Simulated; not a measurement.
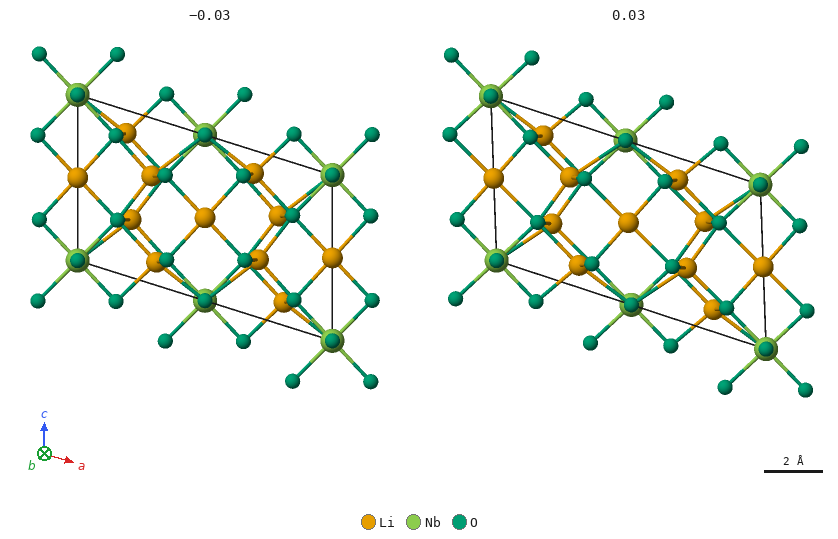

Solid Li5NbO5 (set up in C2/m), under biaxial strain in the a–b plane (c and atoms relaxed), with energies (extrapolated to zero smearing) counted from the relaxed crystal, which is the row at zero. The picture shows the first and the last member. A ball-and-stick model of the conventional cell (2 times the calculation's cell), seen along the b axis. Lengths and directions refer to the drawn axes.

Computed with an electronic-structure code: DFT PBEsol, scalar-relativistic, plane waves, PAW. (plane-wave cutoff 420 eV; k-point mesh 6 × 6 × 4; occupations gaussian; smearing width 0.02 eV; no spin polarisation; force threshold 0.008 eV/Å)

| strain | energy (meV/atom) | a (Å) | b (Å) | c (Å) | band gap (eV) |
| --- | --- | --- | --- | --- | --- |
| −0.03 | 15.96 | 9.359 | 3.888 | 5.808 | 3.11 |
| −0.015 | ? | ? | ? | ? | ? |
| 0.0 | 0.00 | 9.649 | 4.008 | 5.777 | 3.15 |
| 0.015 | 3.51 | 9.793 | 4.068 | 5.767 | 3.14 |
| 0.03 | 13.41 | 9.938 | 4.128 | 5.762 | 3.10 |

Estimate the missing row from the others, and compare with the calculation.

Answer. A parabola through three neighbouring rows (−0.03, 0.0, 0.015) gives, with Lagrange weights, (0.3333)(15.96) + (1.0000)(0.00) + (−0.3333)(3.51) = 4.15 meV/atom. The calculation gives 3.79 meV/atom (a = 9.504 Å, b = 3.948 Å, c = 5.789 Å). The estimate is 0.36 meV/atom too high. For the gap a parabola through the rows −0.03, 0.0, 0.015 gives 3.14 eV, and the calculation 3.14 eV (semilocal gaps, lower than measured ones as a rule). From the first member to the last: Li–Nb 2.913 → 3.087 Å, Li–O 2.038 → 2.177 Å, Li–O 1.978 → 2.113 Å.

The whole series:

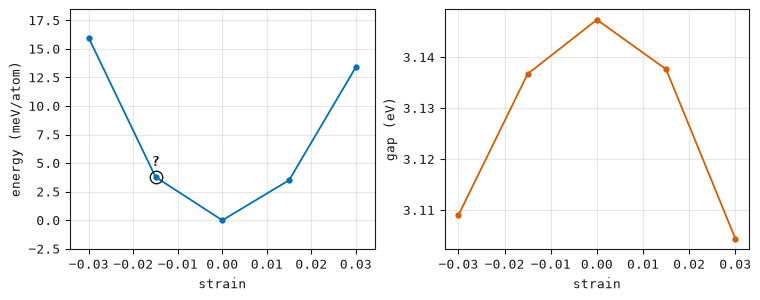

Whether another phase lies lower wasn't checked.

Wall times with 11 atoms in the input, where recorded: PBEsol single point, 7 s; PBEsol cell relaxation (4 runs), 47 to 67 s each. They ran on 2 threads of Arm Neoverse V1. Launch command: `dft run input.yaml --threads 2 --pin off --max-ram 5120MiB --backend cpu --events-out ev --progress --plain --runs-dir out`. Each time covers all that its run computed. The hosts were shared with other jobs. The program was a development build.
